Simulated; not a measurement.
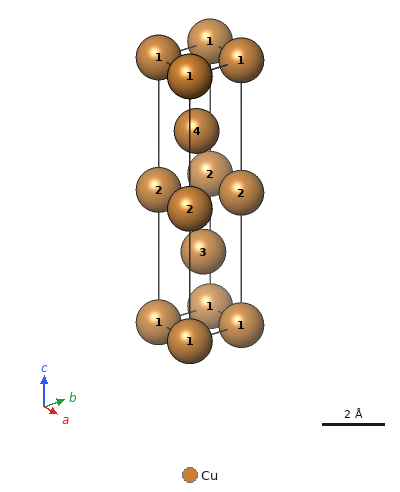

*The structure as given in the input (spheres-only view of the cell of the calculation, seen slightly off an axis; atoms are numbered from 1 in the order of the input).*

## Single-point calculation, with input and output: Cu

The run: single-point calculation of Cu (4 atoms in the cell). Method and program: DFT r2SCAN, scalar-relativistic, plane waves, PAW, no spin polarisation.

The structure was made by swapping elements on the sites of another compound; it need not be a known phase. It belongs to a series of runs on one base structure; here: Ag -> Cu on all its sites. Figures and captions count atoms from 1; the log counts them from 0 in places.

**Output**
```
Engine: dft, x86_64-unknown-linux-gnu
Pseudopotentials: kind: paw
Pseudopotential: Cu, paw, valence charge 19, recommended cutoff 500 eV (meta_gga), Cu.paw
Functional definition: r2SCAN
  parameter k0 = 0.174
  parameter k1 = 0.065
  parameter a1 = 4.9479
  exchange = r2scan_x(k0 = k0, k1 = k1, a1 = a1)
  correlation = r2scan_c
Crystal: 4 atoms, lattice volume = 57.199 Å³
Basis set: ecut = 500 eV, 1389 PW (Γ), exchange–correlation on 80×80×288 points (64 copies of the dense FFT grid, shifted against one another)
Bands: 46, of which v1, the nominal top of the filled ones, is band 38 counted from 1 (37 counted from 0)
Symmetry: 24 space group operations
Space group: P63/mmc (ITA 194), of the structure as read, at distance tolerance 3.9e-5 Å
k-points: 14 of 72
Non-local potential: Cu, projectors of the file, l = 0: 3, l = 1: 2, l = 2: 3, l = 3: 1
PAW form: soft (Blöchl's): semilocal exchange-correlation on the pseudo side does not see the compensation charge
PAW frozen core: Cu, regenerated for the run's functional (the file was generated under x = pbe(κ = 0.804, μ = 0.2195149727645171), c = pbe(β = 0.06672455060314922))
PAW one-centre angular grid: Cu, 590 points (default); XC on 160 Gauss nodes
Initial density: superposition of atomic densities (neutral atoms: chi_scale 0, normalization atom), corrected by the library's trained network
Initial wavefunctions: pseudopotential atomic-orbital guess
Functional: x = r2scan, c = r2scan; τ floored in thin density (d = 2e-4 eV/Å³)
SCF iter   1: F=—  HF=-26524.048607 eV  |F-HF|=—  |Δ(HF+E_count)|=         —  Δρ=4.19e-2  dr2=5.76e-1  dr2_τ=5.26e-3  ethr=1.77e-3  ⟨swp⟩=5.7  Hψ=2060  notcnv=0  defer=19
preconditioner: auto → Resta (q_TF=auto, 2.861 Å⁻¹)  ε∞=11.6  [insulator: Δε(μ)=0.381 eV  Ē_g=10.013 eV  σ=0.100 eV  W_gap=0.53  n_scr=26 (ndim 8)  ℏωp=32.6 eV  f_vac=0.000  D(μ)=2.67/eV (n_scr^D=26)  ε∞_Penn≈11.6]
SCF iter   2: F=—  HF=-26524.016419 eV  |F-HF|=—  |Δ(HF+E_count)|=   3.22e-2  Δρ=2.16e-2  dr2=1.22e-1  dr2_τ=5.68e-3  ethr=7.58e-4  ⟨swp⟩=2.4  Hψ=1134  notcnv=0  defer=36
SCF iter   3: F=—  HF=-26523.957934 eV  |F-HF|=—  |Δ(HF+E_count)|=   5.85e-2  Δρ=7.73e-3  dr2=2.43e-2  dr2_τ=1.48e-4  ethr=1.61e-4  ⟨swp⟩=2.1  Hψ=1076  notcnv=0  defer=22
automatic band count: iteration 3 solves 45 bands in place of 46: the levels show a gap, and the empty bands left out lie too high to hold charge; the band table lists the bands solved (type scf.n_extra_bands for more)
SCF iter   4: F=—  HF=-26523.951857 eV  |F-HF|=—  |Δ(HF+E_count)|=   6.08e-3  Δρ=1.23e-3  dr2=6.72e-4  dr2_τ=2.30e-5  ethr=3.20e-5  ⟨swp⟩=1.4  Hψ=723  notcnv=0  defer=22
SCF iter   5: F=—  HF=-26523.952896 eV  |F-HF|=—  |Δ(HF+E_count)|=   1.04e-3  Δρ=2.71e-3  dr2=2.84e-3  dr2_τ=1.27e-5  ethr=8.84e-7  ⟨swp⟩=2.0  Hψ=1140  notcnv=0  defer=22
SCF iter   6: F=—  HF=-26523.952479 eV  |F-HF|=—  |Δ(HF+E_count)|=   4.17e-4  Δρ=5.01e-4  dr2=7.42e-5  dr2_τ=8.41e-7  ethr=8.84e-7  ⟨swp⟩=2.3  Hψ=1002  notcnv=0  defer=22
SCF iter   7: F=—  HF=-26523.952463 eV  |F-HF|=—  |Δ(HF+E_count)|=   1.59e-5  Δρ=1.24e-4  dr2=9.79e-6  dr2_τ=6.53e-8  ethr=9.76e-8  ⟨swp⟩=2.5  Hψ=909  notcnv=0  defer=22
SCF iter   8: F=—  HF=-26523.952464 eV  |F-HF|=—  |Δ(HF+E_count)|=   4.02e-7  Δρ=3.32e-5  dr2=6.62e-7  dr2_τ=5.02e-9  ethr=1.29e-8  ⟨swp⟩=2.2  Hψ=866  notcnv=0  defer=22
SCF iter   9: F=—  HF=-26523.952464 eV  |F-HF|=—  |Δ(HF+E_count)|=   9.71e-8  Δρ=3.19e-5  dr2=3.85e-7  dr2_τ=1.35e-9  ethr=1.32e-10  ⟨swp⟩=8.2  Hψ=2719  notcnv=0
SCF iter  10: F=-26523.952464 eV  HF=-26523.952464 eV  |F-HF|=1.89e-9  |Δ(HF+E_count)|=   4.14e-9  Δρ=2.90e-6  dr2=4.91e-9  dr2_τ=1.44e-10  ethr=1.32e-10  ⟨swp⟩=2.7  Hψ=2157  notcnv=0
SCF 1 converged in 10 iterations: F = -26523.952464 eV  dr2 = 4.91e-9
  greatest PAW one-centre occupation: 1.000 electrons in one spin orbital (limit 2), on the Cu atom at site 3 (counted from 0), in its partial waves of l = 0
```

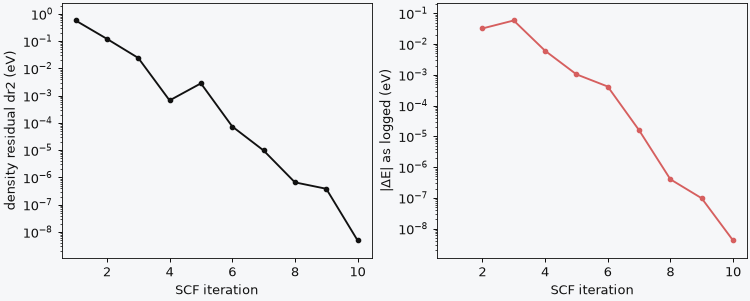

*Convergence of the self-consistent field: density residual dr2 and size of the energy change against the SCF iteration.*

The residual comes down, with one marked jump up, by a factor of about 4, at step 5.

```
SCF converged after 10 iterations
Free energy (F): -26523.952464 eV
Harris-Foulkes:  -26523.952464 eV  (|F-HF|=1.89e-9)
Internal energy: -26523.938688 eV  (E = F + TS)
E sigma→0 (E₀):  -26523.945576 eV
Entropy (-TS):   -0.013776 eV (-3.444 meV/atom)
Fermi energy:    12.727589 eV
--- Per-component energies (eV) ---
  E_band       = -1789.067587
  E_kinetic    = 1191.213802
  E_local      = -17634.559910  (includes V_loc(G=0)·N_el)
  E_nonlocal   = 1594.603621
  E_hartree    = 7750.894681
  E_xc         = -327.772893
  E_vxc        = -487.302340  (∫ρ·V_xc dr)
  E_paw        = -6725.920372  (= ΣΔE_a)
  E_vpaw       = -1989.740970  (= ΣTr[D̂ρ^β])
  E_aug_tail   = 0.000647  (compensation charges beyond the density's cutoff)
  E_vtau       = 34.934395  (kinetic-family band-sum trace: ∫τ·v_τ [+ j·A + Jᵃ·Aᵃ] dr)
  E_ewald      = -12371.193832
  E_core_change = -1.204432  (= ΣΔE_core)
  E_smearing   = -0.013776  (= −TS)
  E_closure    = 0.000000  (closes the sum)
  Σ components = -26523.952464   (vs F -26523.952464, Δ=0.00e0)
--- Forces (eV/Å), atoms counted from 1 ---
  atom   1  Cu     0.00000000    -0.00000000     0.00000000
  atom   2  Cu     0.00000000    -0.00000000     0.00000000
  atom   3  Cu    -0.00000000    -0.00000000     0.00000000
  atom   4  Cu     0.00000000    -0.00000000     0.00000000
  max |Σ_I F_I| component: 4.63e-18 eV/Å
--- Stress (GPa, compression-positive) ---
      -19.142604      -0.000000       0.000000
       -0.000000     -19.142604       0.000000
        0.000000       0.000000     -22.207539
  P = ⅓ Tr σ = -20.1642 GPa (-201.642 kbar)
--- Band table (eV; the first three rows and the last of 14) ---
  k-point 0: bands = ["-103.1461", "-103.1459", "-103.1172", "-103.1170", "-58.9993", "-58.9843", "-58.9566", "-58.9492", "-58.9492", "-58.9487", "-58.9487", "-58.9416", "-58.9196", "-58.9196", "-58.9190", "-58.9190", "4.5524", "6.4967", "6.5119", "8.6089", "10.0871", "10.1004", "10.2606", "10.2606", "10.2619", "10.2619", "10.2716", "10.4158", "10.4158", "10.4215", "10.4215", "10.7628", "10.7628", "10.9692", "10.9692", "11.0704", "11.0704", "11.2982", "11.2982", "12.3154", "15.9272", "24.2454", "24.2489", "32.7498", "32.7498"]
  k-point 1: bands = ["-103.1460", "-103.1460", "-103.1171", "-103.1171", "-58.9931", "-58.9931", "-58.9489", "-58.9489", "-58.9489", "-58.9489", "-58.9478", "-58.9478", "-58.9193", "-58.9193", "-58.9193", "-58.9193", "5.0652", "5.0652", "8.1591", "8.1591", "10.1928", "10.1928", "10.3008", "10.3008", "10.3008", "10.3008", "10.3618", "10.3618", "10.3618", "10.3618", "10.6929", "10.6929", "10.8599", "10.8599", "10.8599", "10.8599", "11.2076", "11.2076", "11.2076", "11.2076", "19.0166", "19.0166", "30.2818", "30.2818", "33.1313"]
  k-point 2: bands = ["-103.1452", "-103.1450", "-103.1164", "-103.1162", "-58.9956", "-58.9841", "-58.9638", "-58.9587", "-58.9518", "-58.9511", "-58.9501", "-58.9430", "-58.9289", "-58.9282", "-58.9220", "-58.9213", "5.3572", "7.2077", "7.2212", "9.0059", "9.8694", "9.9517", "10.0650", "10.0998", "10.2005", "10.3515", "10.4073", "10.4104", "10.4641", "10.5488", "10.6226", "10.6388", "10.6502", "10.6624", "10.9985", "11.0621", "11.2358", "11.2510", "11.3212", "14.0794", "16.2274", "24.8687", "24.9023", "25.8913", "27.7908"]
  k-point 13: bands = ["-103.1419", "-103.1419", "-103.1133", "-103.1133", "-58.9822", "-58.9822", "-58.9801", "-58.9801", "-58.9758", "-58.9758", "-58.9490", "-58.9490", "-58.9450", "-58.9450", "-58.9440", "-58.9440", "9.4687", "9.4687", "9.5329", "9.5329", "9.6020", "9.6020", "9.7175", "9.7175", "10.1141", "10.1141", "10.1404", "10.1404", "10.6866", "10.6866", "10.9005", "10.9005", "11.2270", "11.2270", "11.2998", "11.2998", "16.0270", "16.0270", "16.1259", "16.1259", "16.4892", "16.4892", "19.5310", "19.5310", "20.2912"]
```

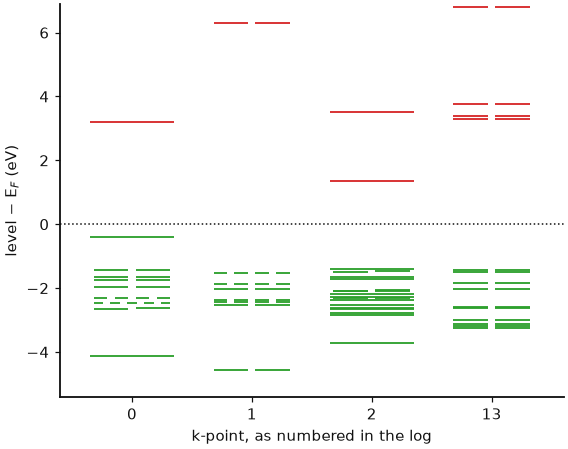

*Kohn–Sham levels near the Fermi level (dotted) at the few k-points that the log prints; levels within 0.02 eV of each other stand side by side.*

The system is metallic on the full mesh.

The run was set up as follows.

**Input**
```yaml
crystal:
  lattice:
    - [2.7243669335, 0.0, 0.0]
    - [-1.3621834667, 2.3593709737, 0.0]
    - [0.0, 0.0, 8.8986359032]
  atoms:
    - { symbol: Cu, position: [0.0, 0.0, 0.0] }
    - { symbol: Cu, position: [0.0, 0.0, 0.5] }
    - { symbol: Cu, position: [0.3333333333, 0.6666666667, 0.25] }
    - { symbol: Cu, position: [0.6666666667, 0.3333333333, 0.75] }
basis:
  ecutwfc: 500
kpoints:
  mp_grid: { grid: [6, 6, 2] }
hamiltonian:
  xc: r2scan
scf:
  occupations: { method: gaussian, width: 0.1 }
output:
  forces: true
  stress: true
  eigenvalues: true
```

Command:
```bash
dft run input.yaml --threads 1 --pin off --max-ram 2560MiB --backend cpu --events-out ev --progress --plain --runs-dir out
```

**Summary**

| quantity | value |
| --- | --- |
| outcome | converged |
| space group (tolerance 0.01 Å) | P6₃/mmc (194) |
| electrons treated | 76 |
| free energy | −26523.9525 eV |
| Fermi energy | 12.728 eV |
| gap on the k-point mesh | none (metallic) |
| pressure | −20.16 GPa |
| largest force (length of the vector) | under 0.001 eV/Å |
| hardware | 1 thread of Oxide Virtual Turin-like (Zen 5), 32 GiB of memory available, shared host |
| wall time | 5.7 s |
| peak memory | 0.49 GiB |

**Remarks**

The cell is under a tension of 20 GPa at this level, so it is not at its volume of zero pressure.
